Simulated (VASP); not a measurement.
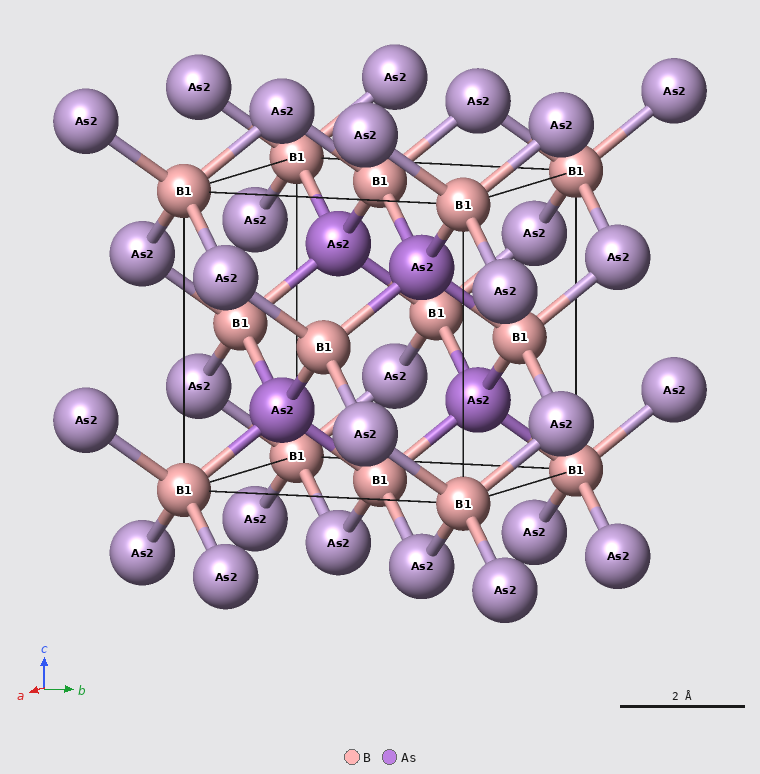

*The starting structure (ball-and-stick view of the cell 4 times as large as that of the calculation, set on its symmetry axes, seen slightly off an axis; neighbours outside the cell are drawn fainter; atoms are numbered from 1 in the order of the input).*

## Geometry relaxation of BAs

System: BAs (F-43m, 2 atoms in the cell).
Method: Kohn-Sham DFT of a periodic cell, PBEsol, VASP PAW PBE potentials, recommended, no spin polarisation (VASP 6.6.1).

The structure derives from an entry of the Crystallography Open Database.

### INCAR
```
PREC = Accurate ; ENCUT = 600
EDIFF = 1E-7 ; ISMEAR = 0
SIGMA = 0.03 ; LREAL = F
LASPH = T ; NELM = 80
ALGO = Fast ; ISIF = 2
LWAVE = F ; LCHARG = F
GGA = PS ; IBRION = 2
NSW = 40 ; EDIFFG = -0.01
```

### KPOINTS
```
Automatic mesh
0
Gamma
  10 10 10
```

### POSCAR
```
BAs                                     
1.0
    0.0000000000      2.4353452264      2.4353452264
    2.4353452264      0.0000000000      2.4353452264
    2.4353452264      2.4353452264      0.0000000000
  B               As            
     1     1
Direct
     0.0000000000000000    0.0000000000000000    0.0000000000000000
     0.2500000000000000    0.2500000000000000    0.2500000000000000
```

Launched with:
```bash
cat potpaw_PBE.64/B/POTCAR potpaw_PBE.64/As/POTCAR > POTCAR
mpirun -np 1 vasp_std > vasp.out
```

### OSZICAR
```
N       E                     dE             d eps       ncg     rms          rms(c)
DAV:   1     0.161187343908E+02    0.16119E+02   -0.42021E+03   752   0.978E+02
DAV:   2    -0.122095358854E+02   -0.28328E+02   -0.27325E+02  1120   0.113E+02
DAV:   3    -0.126703131880E+02   -0.46078E+00   -0.46078E+00   872   0.189E+01
DAV:   4    -0.126710653413E+02   -0.75215E-03   -0.75215E-03  1120   0.803E-01
DAV:   5    -0.126710658316E+02   -0.49031E-06   -0.49039E-06   848   0.135E-02    0.443E+00
RMM:   6    -0.122293240595E+02    0.44174E+00   -0.40472E-01   752   0.409E+00    0.219E+00
RMM:   7    -0.121748777669E+02    0.54446E-01   -0.13027E-01   752   0.246E+00    0.878E-01
RMM:   8    -0.121668633712E+02    0.80144E-02   -0.20514E-02   752   0.122E+00    0.122E-01
RMM:   9    -0.121665977444E+02    0.26563E-03   -0.30736E-03   752   0.470E-01    0.573E-02
RMM:  10    -0.121665702550E+02    0.27489E-04   -0.27025E-04   752   0.162E-01    0.403E-02
RMM:  11    -0.121665471057E+02    0.23149E-04   -0.16731E-04   752   0.958E-02    0.161E-02
RMM:  12    -0.121665319820E+02    0.15124E-04   -0.21259E-05   752   0.396E-02    0.156E-03
RMM:  13    -0.121665321841E+02   -0.20214E-06   -0.15238E-06   750   0.111E-02    0.693E-04
RMM:  14    -0.121665322525E+02   -0.68357E-07   -0.10712E-07   570   0.291E-03
   1 F= -.12166532E+02 E0= -.12166532E+02  d E =-.121665E+02
```

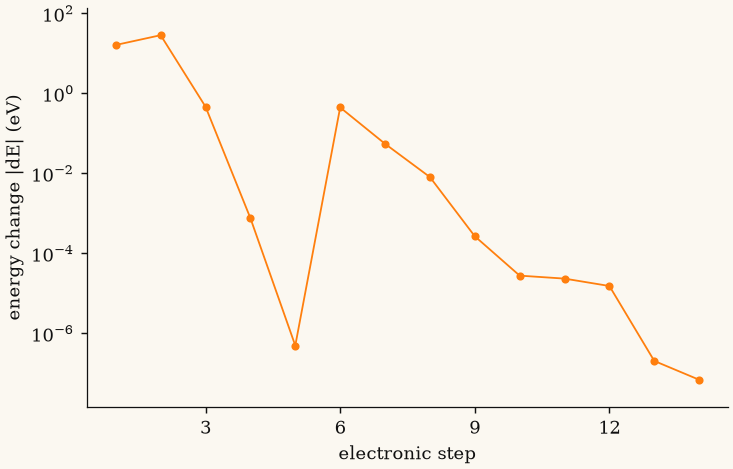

*Convergence of the self-consistent field: energy change |dE| against the electronic step.*

It takes 14 electronic steps. The density is held fixed in the first few steps, and dE rises again when its update begins.

### Parts of OUTCAR
```
PREC = Accurate
   ENCUT = 600
   EDIFF = 1E-7
   ISMEAR = 0
   LREAL = F
   LASPH = T
   NELM = 80
   ISIF = 2
   GGA = PS
   IBRION = 2
   NSW = 40
   EDIFFG = -0.01

 ion  position               nearest neighbor table
   1  0.000  0.000  0.000-   2 2.11   2 2.11   2 2.11   2 2.11
   2  0.250  0.250  0.250-   1 2.11   1 2.11   1 2.11   1 2.11

  LATTYP: Found a face centered cubic cell.
 ALAT       =     4.8706904528

  Lattice vectors:

 A1 = (   0.0000000000,   2.4353452264,   2.4353452264)
 A2 = (   2.4353452264,   0.0000000000,   2.4353452264)
 A3 = (   2.4353452264,   2.4353452264,   0.0000000000)

Analysis of symmetry for initial positions (statically):
=====================================================================
 Subroutine PRICEL returns:
 Original cell was already a primitive cell.

 Routine SETGRP: Setting up the symmetry group for a
 face centered cubic supercell.

 Subroutine GETGRP returns: Found 24 space group operations
 (whereof 24 operations were pure point group operations)
 out of a pool of 48 trial point group operations.

The static configuration has the point symmetry T_d .

Analysis of symmetry for dynamics (positions and initial velocities):
=====================================================================
 Subroutine PRICEL returns:
 Original cell was already a primitive cell.

 Routine SETGRP: Setting up the symmetry group for a
 face centered cubic supercell.

 Subroutine GETGRP returns: Found 24 space group operations
 (whereof 24 operations were pure point group operations)
 out of a pool of 48 trial point group operations.

The dynamic configuration has the point symmetry T_d .

 Subroutine INISYM returns: Found 24 space group operations
 (whereof 24 operations are pure point group operations),
 and found     1 'primitive' translations

----------------------------------------------------------------------------------------

                                     Primitive cell

  volume of cell :      28.8876

  direct lattice vectors                    reciprocal lattice vectors
     0.000000000  2.435345226  2.435345226    -0.205309701  0.205309701  0.205309701
     2.435345226  0.000000000  2.435345226     0.205309701 -0.205309701  0.205309701
     2.435345226  2.435345226  0.000000000     0.205309701  0.205309701 -0.205309701

  length of vectors
     3.444098248  3.444098248  3.444098248     0.355606833  0.355606833  0.355606833

  position of ions in fractional coordinates (direct lattice)
     0.000000000  0.000000000  0.000000000
     0.250000000  0.250000000  0.250000000

  ion indices of the primitive-cell ions
   primitive index   ion index
                 1           1
                 2           2

----------------------------------------------------------------------------------------

 KPOINTS: Automatic mesh

Automatic generation of k-mesh.
 Grid dimensions read from file:
 generate k-points for:   10   10   10

 Generating k-lattice:

  Cartesian coordinates                     Fractional coordinates (reciprocal lattice)
    -0.020530970  0.020530970  0.020530970     0.100000000  0.000000000  0.000000000
     0.020530970 -0.020530970  0.020530970     0.000000000  0.100000000  0.000000000
     0.020530970  0.020530970 -0.020530970     0.000000000  0.000000000  0.100000000

  Length of vectors
     0.035560683  0.035560683  0.035560683

  Shift w.r.t. Gamma in fractional coordinates (k-lattice)
     0.000000000  0.000000000  0.000000000

 Subroutine IBZKPT returns following result:
 ===========================================

 Found     47 irreducible k-points:

 Following reciprocal coordinates:
            Coordinates               Weight
  0.000000  0.000000  0.000000      1.000000
  0.100000  0.000000  0.000000      8.000000
  0.200000  0.000000  0.000000      8.000000
  0.300000  0.000000  0.000000      8.000000
  0.400000  0.000000  0.000000      8.000000
  0.500000  0.000000  0.000000      4.000000
  0.100000  0.100000  0.000000      6.000000
  0.200000  0.100000  0.000000     24.000000
  0.300000  0.100000  0.000000     24.000000
  0.400000  0.100000  0.000000     24.000000
  0.500000  0.100000  0.000000     24.000000
 -0.400000  0.100000  0.000000     24.000000
 -0.300000  0.100000  0.000000     24.000000
 -0.200000  0.100000  0.000000     24.000000
 -0.100000  0.100000  0.000000     12.000000
  0.200000  0.200000  0.000000      6.000000
  0.300000  0.200000  0.000000     24.000000
  0.400000  0.200000  0.000000     24.000000
  0.500000  0.200000  0.000000     24.000000
 -0.400000  0.200000  0.000000     24.000000
 -0.300000  0.200000  0.000000     24.000000
 -0.200000  0.200000  0.000000     12.000000
  0.300000  0.300000  0.000000      6.000000
  0.400000  0.300000  0.000000     24.000000
 [... further k-points ...]
   k-points           NKPTS =     47   k-points in BZ     NKDIM =     47   number of bands    NBANDS=      8
   number of dos      NEDOS =    301   number of ions     NIONS =      2
   total plane-waves  NPLWV =  21952
   dimension x,y,z NGX =    28 NGY =   28 NGZ =   28
   dimension x,y,z NGXF=    56 NGYF=   56 NGZF=   56
   ions per type =               1   1
   NGX,Y,Z   is equivalent  to a cutoff of  13.52, 13.52, 13.52 a.u.
   NGXF,Y,Z  is equivalent  to a cutoff of  27.03, 27.03, 27.03 a.u.
 SYSTEM =  unknown system
   PREC   = accura    normal or accurate (medium, high low for compatibility)
   ISTART =      0    job   : 0-new  1-cont  2-samecut
   ICHARG =      2    charge: 1-file 2-atom 10-const
   ISPIN  =      1    spin polarized calculation?
   LNONCOLLINEAR =      F non collinear calculations
   LSORBIT =      F    spin-orbit coupling
   LASPH  =      T    aspherical Exc in radial PAW
   ENCUT  =  600.0 eV  44.10 Ry    6.64 a.u.   6.88  6.88  6.88*2*pi/ulx,y,z
   NELM   =     80;   NELMIN=  2; NELMDL= -5     # of ELM steps
   EDIFF  = 0.1E-06   stopping-criterion for ELM
   LREAL  =      F    real-space projection
   EDIFFG = -.1E-01   stopping-criterion for IOM
   NSW    =     40    number of steps for IOM
   IBRION =      2    ionic relax: 0-MD 1-quasi-New 2-CG
   NFREE  =      1    steps in history (QN), initial steepest desc. (CG)
   ISIF   =      2    stress and relaxation
   ISYM   =      2    0-nonsym 1-usesym 2-fastsym
   POTIM  = 0.5000    time-step for ionic-motion
   TEBEG  =    0.0;   TEEND  =   0.0 temperature during run
   PSTRESS=    0.0 pullay stress
   NELECT =       8.0000    total number of electrons
   NUPDOWN=      -1.0000    fix difference up-down
   EMIN   =  10.00;   EMAX   =-10.00  energy-range for DOS
   EFERMI =   0.00;   METHOD = LEGACY
   ISMEAR =     0;   SIGMA  =   0.03  broadening in eV -4-tet -1-fermi 0-gaus
   EFERMI_NEDOS =   21; number of points for ismear=-14 and -15
   IALGO  =     68    algorithm
   IMIX   =      4    mixing-type and parameters
     AMIX     =   0.40;   BMIX     =  1.00
     AMIX_MAG =   1.60;   BMIX_MAG =  1.00
  volume/ion in A,a.u.               =      14.44        97.47
  Fermi-wavevector in a.u.,A,eV,Ry     =   1.067090  2.016507 15.492690  1.138681
  Thomas-Fermi vector in A             =   2.202695
   LORBIT       =      0    0 simple, 1 ext, 2 COOP (PROOUT), +10 PAW based schemes
   GGA     = PS    functional components
   LHFCALC =     F    Hartree Fock is set to
   AEXX    =    0.0000 exact exchange contribution
   IVDW    =     0    specifies the selected vdW correction
   LEPSILON=     F    determine dielectric tensor
   LRPA    =     F    only Hartree local field effects (RPA)
 conjugate gradient relaxation of ions
 non-spin polarized calculation
 RMM-DIIS sequential band-by-band and
 Gauss-broadening in eV      SIGMA  =   0.03
  energy-cutoff  :      600.00
  volume of cell :       28.89
 maximum number of plane-waves:       982
   NGX = 13   NGY = 13   NGZ = 13

 number of electron       7.9999999 magnetization

 Free energy of the ion-electron system (eV)
  ---------------------------------------------------
  ext. energy  EPLUGINS =         0.00000000
  ---------------------------------------------------
  free energy    TOTEN  =       -12.16653225 eV

  energy without entropy =      -12.16653225  energy(sigma->0) =      -12.16653225

 E-fermi :   5.6210     XC(G=0): -10.4851     alpha+bet :-11.4779

 val. band max:        5.4170225167   @ k =   0.0000   0.0000   0.0000
 cond. band min:       6.5500611314   @ k =   0.4000   0.4000   0.0000
 fundamental gap:      1.1330386147
 Fermi energy:         5.6210212695

 k-point     1 :       0.0000    0.0000    0.0000
  band No.  band energies     occupation
      1      -9.5006      2.00000
      2       5.4170      2.00000
      3       5.4170      2.00000
      4       5.4170      2.00000
      5       8.5869      0.00000
      6       8.5869      0.00000
      7       8.5869      0.00000
      8       9.3734      0.00000

 k-point     2 :       0.1000    0.0000    0.0000
  band No.  band energies     occupation
      1      -9.3448      2.00000
      2       4.0422      2.00000
      3       5.1325      2.00000
      4       5.1325      2.00000
      5       8.5936      0.00000
      6       8.9626      0.00000
      7       8.9626      0.00000
      8      10.3903      0.00000

 k-point     3 :       0.2000    0.0000    0.0000
  band No.  band energies     occupation
      1      -8.8861      2.00000
      2       1.7595      2.00000
      3       4.5874      2.00000
      4       4.5874      2.00000
      5       8.2980      0.00000
      6       9.6490      0.00000
      7       9.6490      0.00000
      8      12.0985      0.00000

 k-point     4 :       0.3000    0.0000    0.0000
  band No.  band energies     occupation
      1      -8.1625      2.00000
      2      -0.4305      2.00000
      3       4.1036      2.00000
      4       4.1036      2.00000
      5       7.9995      0.00000
      6      10.0538      0.00000
      7      10.0538      0.00000
      8      13.4597      0.00000

 k-point     5 :       0.4000    0.0000    0.0000
  band No.  band energies     occupation
      1      -7.3091      2.00000
      2      -2.2026      2.00000
      3       3.7925      2.00000
      4       3.7925      2.00000
      5       7.8048      0.00000
      6      10.1025      0.00000
      7      10.1025      0.00000
      8      13.9784      0.00000

 [... the levels of 18 k-points are left out ...]

 k-point    24 :       0.4000    0.3000    0.0000
  band No.  band energies     occupation
      1      -7.0085      2.00000
      2      -0.8894      2.00000
      3       1.6451      2.00000
      4       2.1153      2.00000
      5       7.0516      0.00000
      6       8.6846      0.00000
      7      13.8127      0.00000
      8      14.0815      0.00000

 [... further k-points ...]

------------------------ aborting loop because EDIFF is reached ----------------------------------------

  FORCE on cell =-STRESS in cart. coord.  units (eV):
  Direction    XX          YY          ZZ          XY          YZ          ZX
  --------------------------------------------------------------------------------------
  -------------------------------------------------------------------------------------
  Total       -1.3046768     -1.3046768     -1.3046768     -0.0000000     -0.0000000      0.0000000
  in kB      -72.3605617    -72.3605617    -72.3605617     -0.0000000     -0.0000000      0.0000000
  external PRESSURE =     -72.3605617 kB  Pullay stress =       0.0000000 kB

 VOLUME and BASIS-vectors are now :
 -----------------------------------------------------------------------------
  energy-cutoff  :      600.00
  volume of cell :       28.89
      direct lattice vectors                 reciprocal lattice vectors
     0.000000000  2.435345226  2.435345226    -0.205309701  0.205309701  0.205309701
     2.435345226  0.000000000  2.435345226     0.205309701 -0.205309701  0.205309701
     2.435345226  2.435345226  0.000000000     0.205309701  0.205309701 -0.205309701

 POSITION                                       TOTAL-FORCE (eV/Angst)
 -----------------------------------------------------------------------------------
      0.00000      0.00000      0.00000         0.000000      0.000000      0.000000
      1.21767      1.21767      1.21767        -0.000000     -0.000000     -0.000000
 -----------------------------------------------------------------------------------
    total drift:                               -0.000000     -0.000000     -0.000000

  FREE ENERGIE OF THE ION-ELECTRON SYSTEM (eV)
  ---------------------------------------------------
  free  energy   TOTEN  =       -12.1665322525 eV

  energy  without entropy=      -12.1665322525  energy(sigma->0) =      -12.16653225

 reached required accuracy - stopping structural energy minimisation
```

### CONTCAR
```
BAs
   1.00000000000000
     0.0000000000000000    2.4353452264000000    2.4353452264000000
     2.4353452264000000    0.0000000000000000    2.4353452264000000
     2.4353452264000000    2.4353452264000000    0.0000000000000000
  B               As
     1     1
Direct
     0.0000000000000000    0.0000000000000000    0.0000000000000000
     0.2500000000000000    0.2500000000000000    0.2500000000000000

  0.00000000E+00  0.00000000E+00  0.00000000E+00
  0.00000000E+00  0.00000000E+00  0.00000000E+00
```

### Summary

- outcome: converged
- space group (tolerance 0.01 Å): F-43m (216)
- electrons treated: 8
- free energy: −12.1665 eV
- Fermi energy: 5.621 eV
- gap on the k-point mesh: 1.13 eV
- pressure: −7.24 GPa
- final volume: 28.89 Å³
- largest force (length of the vector): under 0.001 eV/Å
- hardware: 1 thread of Intel Xeon (Granite Rapids), 64 GiB of memory available, shared host
- wall time: 6.8 s
- peak memory: 0.16 GiB

The cell is under a tension of 7.2 GPa at this level, so it is not at its volume of zero pressure.
